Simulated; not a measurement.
## What a change does: single-point calculation on NiS

System: NiS (P6₃/mmc, 4 atoms in the cell).
Method of run 1: Kohn-Sham DFT of a periodic cell, PBE, SPMS NC, spin-polarised.

The structure derives from an entry of the Crystallography Open Database. Text and figures count atoms from 1; the logs count them from 0 in places.

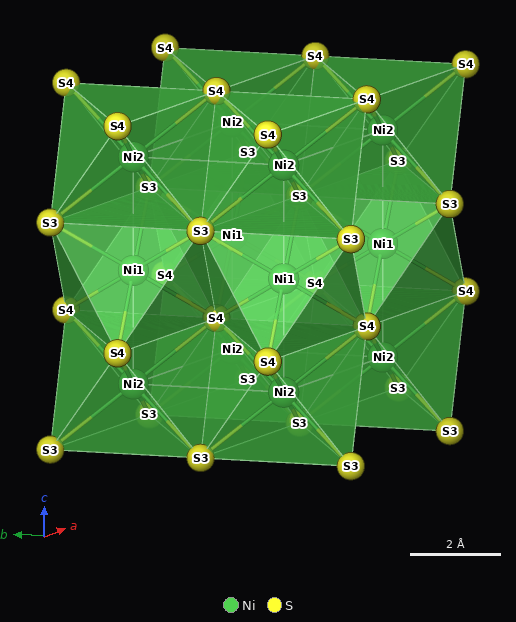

**Figure 1.** The input geometry (polyhedral view of the cell of the calculation, seen at an oblique angle; polyhedra are completed across the faces of the cell; atoms are numbered from 1 in the order of the input).

**Input, run 1**
```yaml
crystal:
  lattice:
    - [3.425, 0.0, 0.0]
    - [-1.7125, 2.966137008, 0.0]
    - [0.0, 0.0, 5.34]
  atoms:
    - { symbol: Ni, position: [0.0, 0.0, 0.5], spin: 1.0 }
    - { symbol: Ni, position: [0.0, 0.0, 0.0], spin: 1.0 }
    - { symbol: S, position: [0.6666666667, 0.3333333333, 0.75] }
    - { symbol: S, position: [0.3333333333, 0.6666666667, 0.25] }
hamiltonian:
  xc: pbe
  pseudopotentials: { kind: nc, source: spms }
magnetization:
  spin_polarized: true
kpoints:
  mp_grid: { grid: [9, 9, 5] }
scf:
  occupations: { method: fermi_dirac, width: 0.05 }
output:
  forces: true
  stress: true
  eigenvalues: true
  write_density: true
  write_potential: true
  elf: true
  volumetric_format: npy
```

Launched with:
```bash
dft run input.yaml --threads 2 --pin off --max-ram 5120MiB --backend cpu --events-out ev --progress --plain --runs-dir out
```

Hardware: 2 threads of Arm Neoverse V2, 24 GiB of memory available, shared host.

**Output, shortened to warnings, some set-up lines, iterations and results (run 1)**
```
WARN: the starting moments were not kept: the SCF closed with an absolute magnetisation of 6.7e-6 μB, where they sum to 2 μB in size (2 sites). That is at most 0.1 of that sum. Measured as dr2_m measures the in/out step, that magnetisation stands 1.8e-11 eV from none, at or under the dr2_threshold of 1.0e-7 eV: it is no larger than a step whose dr2_m would equal this threshold. The system may …
Basis set: ecut = 925.187132363592 eV, 3513 PW (Γ), exchange–correlation on 72×72×108 points (8 copies of the dense FFT grid, shifted against one another)
Symmetry: 24 space group operations
k-points: 36 of 405
Initial density: superposition of atomic densities (chi_scale 0.1, normalization cell)
[...]
SCF iter   1: F=—  HF=-9106.142825 eV  |F-HF|=—  |Δ(HF+E_count)|=         —  Δρ=1.08e-1 (↑3.95e-2 ↓1.08e-1)  dr2=7.25e0  dr2_m=1.36e0  M=0.490 μB ∫|m|=0.507 μB  β_m=0.30  …
SCF iter   2: F=—  HF=-9105.153438 eV  |F-HF|=—  |Δ(HF+E_count)|=   9.89e-1  Δρ=5.27e-2 (↑4.03e-2 ↓5.27e-2)  dr2=7.29e-1  dr2_m=6.31e-1  M=0.522 μB ∫|m|=0.549 μB  β_m=0.30  …
SCF iter   3: F=—  HF=-9105.084219 eV  |F-HF|=—  |Δ(HF+E_count)|=   6.92e-2  Δρ=3.31e-2 (↑3.25e-2 ↓3.31e-2)  dr2=2.23e-1  dr2_m=3.48e-1  M=0.489 μB ∫|m|=0.513 μB  β_m=0.30  …
SCF iter   4: F=—  HF=-9105.057041 eV  |F-HF|=—  |Δ(HF+E_count)|=   2.72e-2  Δρ=2.16e-2 (↑2.16e-2 ↓1.94e-2)  dr2=3.01e-2  dr2_m=2.01e-1  M=0.442 μB ∫|m|=0.465 μB  β_m=0.30  …
SCF iter   5: F=—  HF=-9105.073157 eV  |F-HF|=—  |Δ(HF+E_count)|=   1.61e-2  Δρ=1.82e-2 (↑1.54e-2 ↓1.82e-2)  dr2=1.28e-2  dr2_m=1.31e-1  M=0.377 μB ∫|m|=0.399 μB  β_m=0.30  …
[... 7 lines ...]
SCF iter  13: F=—  HF=-9105.111799 eV  |F-HF|=—  |Δ(HF+E_count)|=   9.48e-6  Δρ=1.98e-4 (↑1.98e-4 ↓1.35e-4)  dr2=2.63e-5  dr2_m=7.16e-6  M=0.006 μB ∫|m|=0.006 μB  β_m=0.85  …
SCF iter  14: F=—  HF=-9105.111802 eV  |F-HF|=—  |Δ(HF+E_count)|=   3.07e-6  Δρ=3.34e-5 (↑3.34e-5 ↓2.35e-5)  dr2=6.31e-7  dr2_m=2.40e-7  M=0.001 μB ∫|m|=0.001 μB  β_m=0.92  …
SCF iter  15: F=—  HF=-9105.111802 eV  |F-HF|=—  |Δ(HF+E_count)|=   1.04e-7  Δρ=4.08e-6 (↑4.08e-6 ↓1.82e-6)  dr2=5.39e-9  dr2_m=2.91e-9  M=0.000 μB ∫|m|=0.000 μB  β_m=0.95  …
SCF iter  16: F=-9105.111802 eV  HF=-9105.111802 eV  |F-HF|=1.27e-11  |Δ(HF+E_count)|=   1.58e-9  Δρ=5.26e-7 (↑3.31e-7 ↓5.26e-7)  dr2=1.39e-10  dr2_m=2.03e-11  M=0.000 μB …
SCF 1 converged in 16 iterations: F = -9105.111802 eV  dr2 = 1.39e-10
SCF converged after 16 iterations
Magnetization: 0.0000 μB (24.0000 up, 24.0000 down)
Absolute magnetization: 0.0000 μB (∫|ρ↑−ρ↓|)
Spin contamination: 0.0000 ħ² per cell (⟨S²⟩ above its minimum at these occupations)
Per-site moments (μB) at R_I (Å): [(1.7995500482755273e-6, 0.9841763609148467), (1.7995500482794296e-6, 0.9841763609148467), (5.332398374265261e-7, 0.9841763609148467), (5.332398373179119e-7, 0.9841763609148467)]
Free energy (F): -9105.111802 eV
Harris-Foulkes:  -9105.111802 eV  (|F-HF|=1.27e-11)
Internal energy: -9105.089001 eV  (E = F + TS)
E sigma→0 (E₀):  -9105.100402 eV
Entropy (-TS):   -0.022801 eV (-5.700 meV/atom)
Fermi energy:    13.744261 eV
--- Per-component energies (eV) ---
  E_band       = -658.338974
  E_kinetic    = 3722.218473
  E_local      = -8433.832511  (includes V_loc(G=0)·N_el)
  E_nonlocal   = -507.670609
  E_hartree    = 2919.788468
  E_xc         = -1194.565797
  E_vxc        = -1278.631772  (∫ρ·V_xc dr)
  E_ewald      = -5611.027025
  E_smearing   = -0.022801  (= −TS)
  E_closure    = -0.000000  (closes the sum)
  Σ components = -9105.111802   (vs F -9105.111802, Δ=0.00e0)
--- Forces (eV/Å), atoms counted from 1 ---
  atom   1  Ni     0.00000000    -0.00000000     0.00000000
  atom   2  Ni     0.00000000    -0.00000000    -0.00000000
  atom   3  S     -0.00000000    -0.00000000    -0.00000000
  atom   4  S      0.00000000     0.00000000     0.00000000
  max |Σ_I F_I| component: 3.70e-17 eV/Å
--- Stress (GPa, compression-positive) ---
       -0.576058       0.000000      -0.000000
        0.000000      -0.576058       0.000000
       -0.000000       0.000000      -4.457878
  P = ⅓ Tr σ = -1.8700 GPa (-18.700 kbar)
```

For run 2 the input was changed thus:
```diff
-  pseudopotentials: { kind: nc, source: spms }
+  pseudopotentials: { kind: paw }
-  mp_grid: { grid: [9, 9, 5] }
+  mp_grid: { grid: [12, 12, 7] }
```

What does this change do to the results?

The total energies belong to different models, so their difference says nothing on which is more stable or more accurate. The pressure goes from −1.87 to −1.70 GPa. The SCF takes 13 iterations against 16. The default cutoff goes from 925.2 to 420 eV with the change. The irreducible k-points go from 36 to 76. The plane waves at Γ go from 3513 to 1085. On the same kind of shared host run 2 took about 0.67 times as long.

**Output, shortened to warnings, some set-up lines, iterations and results (run 2)**
```
WARN: the starting moments were not kept: the SCF closed with an absolute magnetisation of 3.0e-6 μB, where they sum to 2 μB in size (2 sites). That is at most 0.1 of that sum. Measured as dr2_m measures the in/out step, that magnetisation stands 6.8e-12 eV from none, at or under the dr2_threshold of 1.0e-7 eV: it is no larger than a step whose dr2_m would equal this threshold. The system may …
Basis set: ecut = 420 eV, 1085 PW (Γ), exchange–correlation on 48×48×72 points (8 copies of the dense FFT grid, shifted against one another)
Symmetry: 24 space group operations
k-points: 76 of 1008
Initial density: superposition of atomic densities (chi_scale 0.1, normalization cell)
[...]
SCF iter   1: F=—  HF=-13481.173647 eV  |F-HF|=—  |Δ(HF+E_count)|=         —  Δρ=7.41e-2 (↑5.07e-2 ↓7.41e-2)  dr2=4.70e-1  dr2_m=1.69e0  M=0.654 μB ∫|m|=0.674 μB  β_m=0.30  …
SCF iter   2: F=—  HF=-13482.464499 eV  |F-HF|=—  |Δ(HF+E_count)|=    1.29e0  Δρ=6.93e-2 (↑4.16e-2 ↓6.93e-2)  dr2=5.38e-1  dr2_m=1.40e0  M=0.395 μB ∫|m|=0.425 μB  β_m=0.57  …
SCF iter   3: F=—  HF=-13484.729000 eV  |F-HF|=—  |Δ(HF+E_count)|=    2.26e0  Δρ=2.01e-2 (↑2.01e-2 ↓8.15e-3)  dr2=1.03e-1  dr2_m=6.37e-2  M=0.083 μB ∫|m|=0.099 μB  β_m=0.66  …
SCF iter   4: F=—  HF=-13484.726762 eV  |F-HF|=—  |Δ(HF+E_count)|=   2.24e-3  Δρ=1.55e-2 (↑1.55e-2 ↓1.22e-2)  dr2=3.70e-1  dr2_m=1.80e-3  M=0.002 μB ∫|m|=0.009 μB  β_m=0.55  …
SCF iter   5: F=—  HF=-13484.658089 eV  |F-HF|=—  |Δ(HF+E_count)|=   6.87e-2  Δρ=7.77e-3 (↑2.40e-3 ↓7.77e-3)  dr2=4.96e-2  dr2_m=8.42e-3  M=0.032 μB ∫|m|=0.038 μB  β_m=0.71  …
SCF iter   6: F=—  HF=-13484.650312 eV  |F-HF|=—  |Δ(HF+E_count)|=   7.78e-3  Δρ=4.64e-3 (↑3.35e-3 ↓4.64e-3)  dr2=2.15e-2  dr2_m=2.46e-4  M=-0.002 μB ∫|m|=0.004 μB  β_m=0.85  …
SCF iter   7: F=—  HF=-13484.654103 eV  |F-HF|=—  |Δ(HF+E_count)|=   3.79e-3  Δρ=1.61e-3 (↑5.14e-4 ↓1.61e-3)  dr2=1.25e-3  dr2_m=2.41e-4  M=-0.006 μB ∫|m|=0.006 μB  β_m=0.93  …
SCF iter   8: F=—  HF=-13484.654668 eV  |F-HF|=—  |Δ(HF+E_count)|=   5.65e-4  Δρ=9.42e-4 (↑2.53e-4 ↓9.42e-4)  dr2=2.53e-4  dr2_m=1.50e-4  M=-0.005 μB ∫|m|=0.006 μB  β_m=0.96  …
SCF iter   9: F=—  HF=-13484.654711 eV  |F-HF|=—  |Δ(HF+E_count)|=   4.36e-5  Δρ=3.09e-4 (↑2.41e-4 ↓3.09e-4)  dr2=2.85e-6  dr2_m=3.70e-5  M=-0.003 μB ∫|m|=0.003 μB  β_m=0.98  …
SCF iter  10: F=—  HF=-13484.654712 eV  |F-HF|=—  |Δ(HF+E_count)|=   7.43e-7  Δρ=7.06e-5 (↑7.06e-5 ↓2.22e-5)  dr2=3.64e-6  dr2_m=3.55e-7  M=-0.000 μB ∫|m|=0.000 μB  β_m=0.99  …
SCF iter  11: F=—  HF=-13484.654712 eV  |F-HF|=—  |Δ(HF+E_count)|=   3.82e-7  Δρ=3.74e-6 (↑3.69e-6 ↓3.74e-6)  dr2=2.62e-9  dr2_m=5.01e-9  M=-0.000 μB ∫|m|=0.000 μB  β_m=0.99  …
SCF iter  12: F=—  HF=-13484.654712 eV  |F-HF|=—  |Δ(HF+E_count)|=   5.04e-9  Δρ=1.92e-6 (↑1.17e-6 ↓1.92e-6)  dr2=4.06e-9  dr2_m=8.87e-11  M=-0.000 μB ∫|m|=0.000 μB  β_m=0.98 …
SCF iter  13: F=-13484.654712 eV  HF=-13484.654712 eV  |F-HF|=1.73e-10  |Δ(HF+E_count)|=  4.18e-11  Δρ=3.73e-7 (↑3.73e-7 ↓3.06e-7)  dr2=1.86e-10  dr2_m=1.48e-12  M=-0.000 μB …
SCF 1 converged in 13 iterations: F = -13484.654712 eV  dr2 = 1.86e-10
WARN: the starting moments were not kept: the SCF closed with an absolute magnetisation of 3.0e-6 μB, where they sum to 2 μB in size (2 sites). That is at most 0.1 of that sum. Measured as dr2_m measures the in/out step, that magnetisation stands 6.8e-12 eV from none, at or under the dr2_threshold …
SCF converged after 13 iterations
Magnetization: -0.0000 μB (24.0000 up, 24.0000 down)
Absolute magnetization: 0.0000 μB (∫|ρ↑−ρ↓|, with the PAW one-centre terms)
Spin contamination: 0.0000 ħ² per cell (⟨S²⟩ above its minimum at these occupations)
Per-site moments (μB) at R_I (Å): [(-1.0618128831912924e-6, 0.9841763609148467), (-1.0618128831890503e-6, 0.9841763609148467), (-1.7027851399877656e-7, 0.9841763609148467), (-1.702785138903913e-7, 0.9841763609148467)]
Free energy (F): -13484.654712 eV
Harris-Foulkes:  -13484.654712 eV  (|F-HF|=1.73e-10)
Internal energy: -13484.632289 eV  (E = F + TS)
E sigma→0 (E₀):  -13484.643501 eV
Entropy (-TS):   -0.022422 eV (-5.606 meV/atom)
Fermi energy:    13.004784 eV
--- Per-component energies (eV) ---
  E_band       = -694.788615
  E_kinetic    = 779.450958
  E_local      = -8978.457996  (includes V_loc(G=0)·N_el)
  E_nonlocal   = 1341.076250
  E_hartree    = 3816.709209
  E_xc         = -362.593841
[...]
```

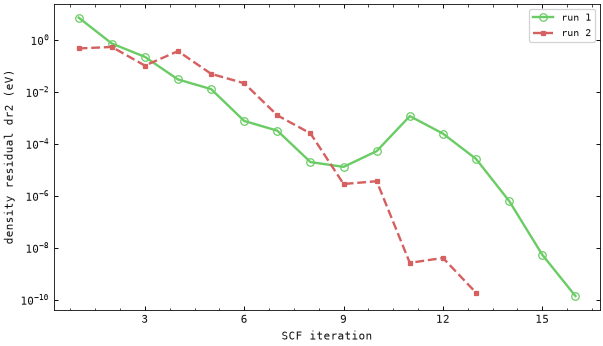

**Figure 2.** Convergence of the two runs: density residual dr2 against the SCF iteration. Run 1 takes 16 iterations in all, and run 2 takes 13.

**The two runs side by side**

| quantity | run 1 | run 2 |
| --- | --- | --- |
| outcome | converged | converged |
| free energy per atom (eV) | −2276.2780 | −3371.1637 |
| energy per atom, smearing taken to zero (eV) | −2276.2751 | −3371.1609 |
| gap on the mesh (eV) | 0.00 | 0.00 |
| net moment of the cell (μB) | 0.00 | 0.00 |
| absolute moment of the cell (μB) | 0.00 | 0.00 |
| pressure (GPa) | −1.87 | −1.70 |
| largest force (eV/Å) | 0.000 | 0.000 |
| SCF iterations | 16 | 13 |
| irreducible k-points | 36 | 76 |
| plane waves at Γ | 3513 | 1085 |
| wall time (shared host) | 16 s | 11 s |

For both runs: Warnings: starting moments were lost or changed.
